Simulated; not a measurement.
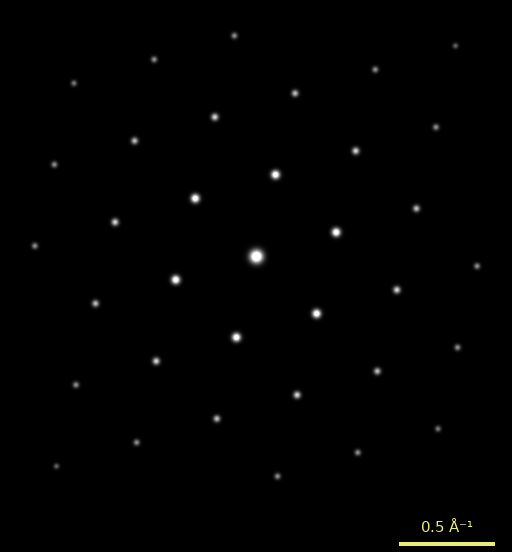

Simulated selected-area electron diffraction pattern (300 kV, kinematic approximation, thin crystal, B = 0.8 Å² for all atoms).

It belongs to SnTe, space group Fm-3m (No. 225), a = 6.411 Å. Structure: the geometry relaxed with DFT, PAW plane waves, pbe.

**Measure the pattern against the scale bar and name the zone.**

The spots form a hexagonal net with both shortest vectors at d = 2.27 Å, 60.0° apart. They index as -2 2 0 and -2 0 2, so the zone axis is [111] (or an equivalent direction of <111>).

**Which reflections of this zone are missing, and why?**

The lattice centring (F) removes all reflections that break h + k = 2n, h + l = 2n.

Run time: the run behind this (2 atoms in its input) needed 20 s of wall time on 2 threads of Arm Neoverse N1, with a peak memory of 0.41 GiB. The host was shared with other jobs. The program was a development build.
